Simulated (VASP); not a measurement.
## Run report: MgB2, optical-spectrum calculation (part 2 of 3)

Continued. System: MgB2 (P6/mmm, 3 atoms in the cell). Method: Kohn-Sham DFT of a periodic cell, PBE, VASP PAW PBE potentials, recommended, no spin polarisation (VASP 6.6.1); cutoff 520 eV, 10×10×8 k-mesh, Gaussian smearing of 0.02 eV. The structure derives from an entry of the Crystallography Open Database.

Geometry of the input (Å; fractional positions):
```
3.0850  0.0000  0.0000
-1.5425  2.6717  0.0000
0.0000  0.0000  3.5230
Mg 0.0000  0.0000  0.0000
B  0.6667  0.3333  0.5000
B  0.3333  0.6667  0.5000
```

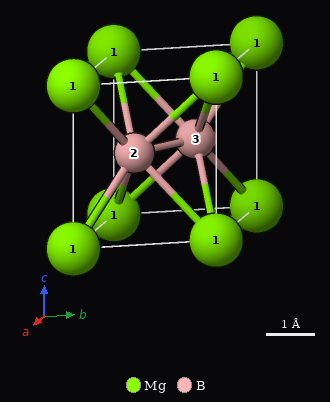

**Figure 1.** The input geometry (ball-and-stick view of the cell of the calculation, seen slightly off an axis; atoms are numbered from 1 in the order of the input).

### Parts of OUTCAR, continued
```
 -----------------------------------------------------------------------------------
      0.00000      0.00000      0.00000        -0.000000      0.000000      0.000000
      1.54250      0.89056      1.76150        -0.000000     -0.000000      0.000000
     -0.00000      1.78113      1.76150         0.000000      0.000000      0.000000
 -----------------------------------------------------------------------------------
    total drift:                                0.000000     -0.000000      0.000000

  FREE ENERGIE OF THE ION-ELECTRON SYSTEM (eV)
  ---------------------------------------------------
  free  energy   TOTEN  =       -15.3204767528 eV

  energy  without entropy=      -15.3202636093  energy(sigma->0) =      -15.32037018

 electrical conductivity sigma (Mega S m-1) (frequency dependency in vasprun.xml)
  --------------------------------------------------------------------------------------
       0.100       0.000       0.000
       0.000       0.100       0.000
       0.000       0.000       0.002

  frequency dependent IMAGINARY DIELECTRIC FUNCTION (independent particle, no local field effects) density-density
     E(ev)      X         Y         Z        XY        YZ        ZX
  --------------------------------------------------------------------------------------------------------------
     0.00000     0.00000     0.00000     0.00000     0.00000     0.00000     0.00000
     0.75928     2.39040     2.39040     0.02870     0.00000     0.00000     0.00000
     1.51857     6.87048     6.87048     0.06722     0.00000     0.00000     0.00000
     2.27785     7.57667     7.57667     0.13947     0.00000     0.00000     0.00000
     3.03713     4.28614     4.28614     0.43979     0.00000     0.00000     0.00000
     3.79642     1.42972     1.42972     1.36823    -0.00000    -0.00000    -0.00000
     4.55570     1.87034     1.87034    44.71953     0.00000    -0.00000     0.00000
     5.31498     3.35186     3.35186     4.06907     0.00000    -0.00000     0.00000
     6.07427     4.95551     4.95551     6.20559    -0.00000    -0.00000     0.00000
     6.83355    11.95238    11.95238    13.40839    -0.00000    -0.00000    -0.00000
     7.59283     8.85754     8.85754     2.74964    -0.00000    -0.00000    -0.00000
     8.35212    10.61736    10.61736     1.91079     0.00000    -0.00000    -0.00000
     9.11140     2.92000     2.92000     4.52817    -0.00000    -0.00000     0.00000
     9.87068     1.63768     1.63768     2.45426    -0.00000    -0.00000    -0.00000
    10.62996     1.32046     1.32046     4.18632    -0.00000    -0.00000    -0.00000
    11.38925     1.74790     1.74790     2.15129    -0.00000     0.00000     0.00000
    12.14853     3.53645     3.53645     1.63545     0.00000     0.00000    -0.00000
    12.90781     0.94145     0.94145     1.11528    -0.00000     0.00000     0.00000
    13.66710     0.68459     0.68459     0.95177    -0.00000     0.00000     0.00000
    14.42638     0.63825     0.63825     1.15892     0.00000     0.00000    -0.00000
    15.18566     0.53639     0.53639     0.64405     0.00000     0.00000    -0.00000
    15.94495     0.79334     0.79334     0.31977    -0.00000    -0.00000    -0.00000
    16.70423     0.55538     0.55538     0.39638    -0.00000    -0.00000     0.00000
    17.46351     0.37600     0.37600     0.29239     0.00000     0.00000     0.00000
    18.22280     0.22280     0.22280     0.24580     0.00000    -0.00000    -0.00000
    18.98208     0.26640     0.26640     0.54272     0.00000     0.00000     0.00000
    19.74136     0.29636     0.29636     0.21651    -0.00000    -0.00000     0.00000
    20.50065     0.19476     0.19476     0.30462     0.00000    -0.00000     0.00000
    21.25993     0.27876     0.27876     0.24113    -0.00000     0.00000     0.00000
    22.01921     0.14393     0.14393     0.32559    -0.00000    -0.00000     0.00000
    22.77850     0.17238     0.17238     0.17110     0.00000    -0.00000    -0.00000
    23.53778     0.16630     0.16630     0.25395    -0.00000    -0.00000    -0.00000
    24.29706     0.10582     0.10582     0.22389    -0.00000     0.00000     0.00000
    25.05635     0.14351     0.14351     0.17103     0.00000    -0.00000    -0.00000
    25.81563     0.16663     0.16663     0.14408     0.00000     0.00000    -0.00000
    26.57491     0.10583     0.10583     0.15822     0.00000     0.00000     0.00000
    27.33419     0.08934     0.08934     0.11273     0.00000    -0.00000    -0.00000
    28.09348     0.08757     0.08757     0.12082    -0.00000     0.00000     0.00000
    28.85276     0.04106     0.04106     0.09526     0.00000     0.00000     0.00000
    29.61204     0.04382     0.04382     0.12026     0.00000     0.00000    -0.00000
    30.37133     0.04548     0.04548     0.08935    -0.00000    -0.00000    -0.00000
    31.13061     0.05512     0.05512     0.11349     0.00000    -0.00000    -0.00000
    31.88989     0.05992     0.05992     0.11546     0.00000     0.00000     0.00000
    32.64918     0.08148     0.08148     0.12026     0.00000     0.00000    -0.00000
    33.40846     0.05338     0.05338     0.09460    -0.00000    -0.00000    -0.00000
    34.16774     0.05660     0.05660     0.07297     0.00000     0.00000    -0.00000
    34.92703     0.04037     0.04037     0.06865     0.00000     0.00000    -0.00000
    35.68631     0.03569     0.03569     0.07732     0.00000     0.00000     0.00000
    36.44559     0.05432     0.05432     0.06226    -0.00000     0.00000    -0.00000
    37.20488     0.02965     0.02965     0.02766    -0.00000    -0.00000    -0.00000
    37.96416     0.02791     0.02791     0.02478     0.00000     0.00000     0.00000
    38.72344     0.04757     0.04757     0.05209     0.00000     0.00000    -0.00000
    39.48273     0.04129     0.04129     0.03334     0.00000    -0.00000    -0.00000
    40.24201     0.03977     0.03977     0.02981     0.00000    -0.00000     0.00000
    41.00129     0.03131     0.03131     0.03030     0.00000     0.00000    -0.00000
    41.76058     0.04246     0.04246     0.04579    -0.00000    -0.00000    -0.00000
    42.51986     0.03370     0.03370     0.03638    -0.00000     0.00000    -0.00000
    43.27914     0.02742     0.02742     0.03119     0.00000     0.00000    -0.00000
    44.03842     0.02779     0.02779     0.02587     0.00000     0.00000     0.00000
    44.79771     0.02458     0.02458     0.02664     0.00000     0.00000     0.00000
    45.55699     0.02465     0.02465     0.02830     0.00000     0.00000    -0.00000
    46.31627     0.02899     0.02899     0.01959     0.00000     0.00000    -0.00000
    47.07556     0.03066     0.03066     0.02639    -0.00000    -0.00000     0.00000
    47.83484     0.01999     0.01999     0.03210     0.00000     0.00000     0.00000
    48.59412     0.01651     0.01651     0.02585    -0.00000    -0.00000     0.00000
    49.35341     0.01653     0.01653     0.02161     0.00000     0.00000    -0.00000
    50.11269     0.00998     0.00998     0.01675    -0.00000    -0.00000    -0.00000
    50.87197     0.01108     0.01108     0.02402     0.00000     0.00000    -0.00000
    51.63126     0.00760     0.00760     0.01399     0.00000     0.00000    -0.00000
    52.39054     0.00742     0.00742     0.00847     0.00000    -0.00000     0.00000
    53.14982     0.00705     0.00705     0.00938     0.00000     0.00000    -0.00000
    53.90911     0.00655     0.00655     0.01201     0.00000    -0.00000    -0.00000
    54.66839     0.00383     0.00383     0.01289    -0.00000    -0.00000     0.00000
    55.42767     0.00295     0.00295     0.00436     0.00000     0.00000    -0.00000
    56.18696     0.00202     0.00202     0.00466    -0.00000     0.00000     0.00000
    56.94624     0.00167     0.00167     0.00245     0.00000    -0.00000    -0.00000
    57.70552     0.00123     0.00123     0.00381     0.00000     0.00000    -0.00000
    58.46481     0.00113     0.00113     0.00200    -0.00000     0.00000    -0.00000
    59.22409     0.00070     0.00070     0.00268    -0.00000     0.00000     0.00000
    59.98337     0.00050     0.00050     0.00074    -0.00000     0.00000    -0.00000
    60.74265     0.00038     0.00038     0.00055    -0.00000     0.00000    -0.00000
    61.50194     0.00041     0.00041     0.00043    -0.00000     0.00000    -0.00000
    62.26122     0.00033     0.00033     0.00036    -0.00000     0.00000    -0.00000
    63.02050     0.00032     0.00032     0.00034    -0.00000     0.00000    -0.00000
    63.77979     0.00030     0.00030     0.00032    -0.00000     0.00000    -0.00000
    64.53907     0.00028     0.00028     0.00030    -0.00000    -0.00000    -0.00000
    65.29835     0.00027     0.00027     0.00029    -0.00000    -0.00000    -0.00000
    66.05764     0.00026     0.00026     0.00027    -0.00000    -0.00000    -0.00000
    66.81692     0.00025     0.00025     0.00026    -0.00000    -0.00000    -0.00000
    67.57620     0.00024     0.00024     0.00025    -0.00000    -0.00000    -0.00000
    68.33549     0.00023     0.00023     0.00024    -0.00000    -0.00000    -0.00000
    69.09477     0.00022     0.00022     0.00023    -0.00000    -0.00000    -0.00000
    69.85405     0.00021     0.00021     0.00022    -0.00000    -0.00000    -0.00000
    70.61334     0.00021     0.00021     0.00021    -0.00000    -0.00000    -0.00000
    71.37262     0.00020     0.00020     0.00020    -0.00000    -0.00000    -0.00000
    72.13190     0.00019     0.00019     0.00019    -0.00000    -0.00000    -0.00000
    72.89119     0.00018     0.00018     0.00019    -0.00000    -0.00000    -0.00000
    73.65047     0.00018     0.00018     0.00018    -0.00000    -0.00000    -0.00000
    74.40975     0.00017     0.00017     0.00017    -0.00000    -0.00000    -0.00000
    75.16904     0.00017     0.00017     0.00017    -0.00000    -0.00000    -0.00000

  frequency dependent      REAL DIELECTRIC FUNCTION (independent particle, no local field effects) density-density
     E(ev)        X           Y           Z          XY          YZ          ZX
  --------------------------------------------------------------------------------------------------------------
     0.00000    24.52877    24.52877     6.49776     0.00000     0.00000    -0.00000
     0.75928     7.07953     7.07953     6.60391     0.00000     0.00000    -0.00000
     1.51857    15.32023    15.32023     6.95671     0.00000     0.00000    -0.00000
     2.27785     5.86962     5.86962     7.70085     0.00000     0.00000    -0.00000
     3.03713    -1.43391    -1.43391     9.08645    -0.00000    -0.00000    -0.00000
     3.79642     3.15820     3.15820    13.58033    -0.00000    -0.00000    -0.00000
     4.55570     5.44415     5.44415     7.20125    -0.00000    -0.00000    -0.00000
     5.31498     6.08446     6.08446     4.12845    -0.00000    -0.00000    -0.00000
     6.07427     8.58344     8.58344     4.65737    -0.00000     0.00000    -0.00000
     6.83355     3.55620     3.55620    -6.82027    -0.00000    -0.00000    -0.00000
     7.59283    -3.65158    -3.65158    -4.43817     0.00000     0.00000    -0.00000
     8.35212    -2.52126    -2.52126    -0.18111     0.00000    -0.00000     0.00000
     9.11140    -5.84615    -5.84615    -1.12623    -0.00000     0.00000    -0.00000
     9.87068    -2.74715    -2.74715    -0.52416     0.00000     0.00000     0.00000
    10.62996    -1.14706    -1.14706     0.76658     0.00000     0.00000     0.00000
    11.38925    -1.54169    -1.54169    -2.55295     0.00000     0.00000    -0.00000
    12.14853    -1.30212    -1.30212    -0.79185     0.00000    -0.00000     0.00000
    12.90781    -1.73131    -1.73131    -0.19545     0.00000    -0.00000     0.00000
    13.66710    -0.86988    -0.86988    -0.28642     0.00000     0.00000    -0.00000
    14.42638    -0.81696    -0.81696    -1.01884     0.00000     0.00000     0.00000
    15.18566    -0.38238    -0.38238    -0.69877     0.00000    -0.00000    -0.00000
    15.94495    -0.37985    -0.37985    -0.34020     0.00000     0.00000     0.00000
    16.70423    -0.48678    -0.48678    -0.08355     0.00000     0.00000     0.00000
    17.46351    -0.33119    -0.33119    -0.04810     0.00000    -0.00000     0.00000
    18.22280    -0.12362    -0.12362     0.22281    -0.00000     0.00000     0.00000
    18.98208     0.12895     0.12895     0.21361     0.00000    -0.00000     0.00000
    19.74136     0.19438     0.19438     0.22122    -0.00000    -0.00000     0.00000
    20.50065     0.18345     0.18345     0.32730    -0.00000     0.00000    -0.00000
    21.25993     0.15351     0.15351     0.35666     0.00000     0.00000    -0.00000
    22.01921     0.29800     0.29800     0.44182     0.00000     0.00000     0.00000
    22.77850     0.38399     0.38399     0.43629     0.00000     0.00000    -0.00000
    23.53778     0.38350     0.38350     0.43500     0.00000     0.00000     0.00000
    24.29706     0.38636     0.38636     0.48846     0.00000     0.00000    -0.00000
    25.05635     0.47165     0.47165     0.55756     0.00000     0.00000     0.00000
    25.81563     0.45251     0.45251     0.51724     0.00000     0.00000     0.00000
    26.57491     0.51600     0.51600     0.54557     0.00000    -0.00000     0.00000
    27.33419     0.50442     0.50442     0.57385     0.00000     0.00000     0.00000
    28.09348     0.56073     0.56073     0.64002     0.00000     0.00000     0.00000
    28.85276     0.58664     0.58664     0.64325     0.00000     0.00000     0.00000
    29.61204     0.62031     0.62031     0.64456    -0.00000     0.00000     0.00000
    30.37133     0.63637     0.63637     0.63394     0.00000     0.00000     0.00000
    31.13061     0.67616     0.67616     0.68777     0.00000     0.00000     0.00000
    31.88989     0.67572     0.67572     0.65729    -0.00000     0.00000     0.00000
    32.64918     0.68220     0.68220     0.66926     0.00000     0.00000    -0.00000
    33.40846     0.69101     0.69101     0.66616     0.00000     0.00000     0.00000
    34.16774     0.71531     0.71531     0.68249     0.00000     0.00000     0.00000
    34.92703     0.71746     0.71746     0.71317     0.00000     0.00000     0.00000
    35.68631     0.73636     0.73636     0.72337     0.00000     0.00000     0.00000
    36.44559     0.74854     0.74854     0.69053     0.00000     0.00000     0.00000
    37.20488     0.75963     0.75963     0.73819     0.00000     0.00000     0.00000
    37.96416     0.77896     0.77896     0.76033     0.00000     0.00000     0.00000
    38.72344     0.79133     0.79133     0.78570     0.00000     0.00000     0.00000
    39.48273     0.76956     0.76956     0.76314     0.00000    -0.00000     0.00000
    40.24201     0.79374     0.79374     0.79384     0.00000    -0.00000     0.00000
    41.00129     0.79381     0.79381     0.79900     0.00000     0.00000     0.00000
    41.76058     0.80685     0.80685     0.80132    -0.00000     0.00000     0.00000
    42.51986     0.79930     0.79930     0.80225     0.00000     0.00000     0.00000
    43.27914     0.80521     0.80521     0.80699     0.00000     0.00000     0.00000
    44.03842     0.81534     0.81534     0.82430     0.00000     0.00000     0.00000
    44.79771     0.82391     0.82391     0.82359     0.00000    -0.00000     0.00000
    45.55699     0.82273     0.82273     0.82597     0.00000     0.00000    -0.00000
    46.31627     0.83645     0.83645     0.84291     0.00000     0.00000     0.00000
    47.07556     0.83584     0.83584     0.85046     0.00000     0.00000     0.00000
    47.83484     0.83533     0.83533     0.85718    -0.00000     0.00000     0.00000
    48.59412     0.84466     0.84466     0.84772     0.00000     0.00000    -0.00000
    49.35341     0.84785     0.84785     0.85223     0.00000     0.00000     0.00000
    50.11269     0.85208     0.85208     0.85482     0.00000     0.00000     0.00000
    50.87197     0.85883     0.85883     0.85401     0.00000     0.00000     0.00000
    51.63126     0.86329     0.86329     0.85956     0.00000     0.00000     0.00000
    52.39054     0.86582     0.86582     0.86444     0.00000     0.00000     0.00000
    53.14982     0.86919     0.86919     0.87103     0.00000     0.00000     0.00000
    53.90911     0.87330     0.87330     0.87136     0.00000     0.00000     0.00000
    54.66839     0.87721     0.87721     0.87479     0.00000     0.00000     0.00000
    55.42767     0.88118     0.88118     0.87756     0.00000     0.00000     0.00000
    56.18696     0.88590     0.88590     0.88271     0.00000     0.00000     0.00000
    56.94624     0.88975     0.88975     0.88859     0.00000     0.00000     0.00000
    57.70552     0.89306     0.89306     0.88976     0.00000     0.00000     0.00000
    58.46481     0.89650     0.89650     0.89486     0.00000     0.00000     0.00000
    59.22409     0.89952     0.89952     0.89676     0.00000     0.00000     0.00000
    59.98337     0.90261     0.90261     0.90139     0.00000     0.00000     0.00000
    60.74265     0.90561     0.90561     0.90465     0.00000     0.00000     0.00000
    61.50194     0.90834     0.90834     0.90731     0.00000     0.00000     0.00000
    62.26122     0.91090     0.91090     0.91025     0.00000     0.00000     0.00000
    63.02050     0.91335     0.91335     0.91291     0.00000     0.00000     0.00000
    63.77979     0.91567     0.91567     0.91540     0.00000     0.00000     0.00000
    64.53907     0.91789     0.91789     0.91774     0.00000     0.00000     0.00000
    65.29835     0.92000     0.92000     0.91996     0.00000     0.00000     0.00000
    66.05764     0.92202     0.92202     0.92207     0.00000     0.00000     0.00000
    66.81692     0.92396     0.92396     0.92409     0.00000     0.00000     0.00000
    67.57620     0.92582     0.92582     0.92601     0.00000     0.00000     0.00000
    68.33549     0.92760     0.92760     0.92785     0.00000     0.00000     0.00000
    69.09477     0.92932     0.92932     0.92962     0.00000     0.00000     0.00000
    69.85405     0.93097     0.93097     0.93131     0.00000     0.00000     0.00000
    70.61334     0.93256     0.93256     0.93294     0.00000     0.00000     0.00000
    71.37262     0.93409     0.93409     0.93451     0.00000     0.00000     0.00000
    72.13190     0.93557     0.93557     0.93601     0.00000     0.00000     0.00000
    72.89119     0.93699     0.93699     0.93746     0.00000     0.00000     0.00000
    73.65047     0.93837     0.93837     0.93886     0.00000     0.00000     0.00000
    74.40975     0.93970     0.93970     0.94021     0.00000     0.00000     0.00000
    75.16904     0.94098     0.94098     0.94151     0.00000     0.00000     0.00000
```

The command was `mpirun -np 1 vasp_std > vasp.out`.
